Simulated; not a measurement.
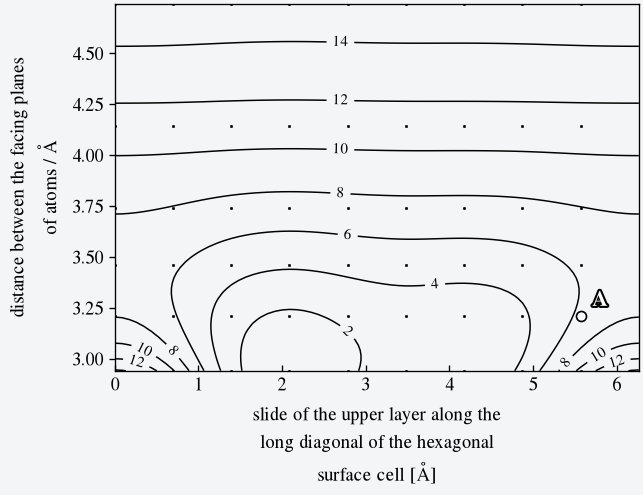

A bilayer of two HfS₂ sheets (1T type) (6 atoms in the cell). The upper layer of a bilayer is slid along a line and lifted, both layers rigid. First axis: slide of the upper layer along the long diagonal of the hexagonal surface cell, from S4 above S3. Second axis: distance between the facing planes of atoms. Grid: 9 × 6 points. Points are written as (first, second). Energies: meV/Å², counted from the lowest grid point. Method: DFT PBE+D3(BJ), scalar-relativistic, plane waves, PAW. Settings: cutoff 420 eV, k-mesh 9×9×1, gaussian smearing 0.05 eV, no spin polarisation.

Drawn: contour lines labelled in meV/Å², dots at the grid points, the point A. Between grid points the surface is interpolated.

### Is A at rest? If not, where is it pushed?

A, at (5.57 Å, 3.21 Å), is not a stationary point. The computed force is 3.9 meV/Å² for each Å towards smaller values of the first coordinate and 5.5 meV/Å² for each Å towards larger values of the second coordinate.

PAW datasets: the set soft_1.

Timing: the run behind this (6 atoms in its input) needed 31 min of wall time on one thread of Arm Neoverse V1. Command: `dft run input.yaml --threads 1 --pin off --max-ram 3072MiB --backend cpu --events-out ev --progress --plain --runs-dir out`. The host was shared, so the time is rough. The program was a development build.
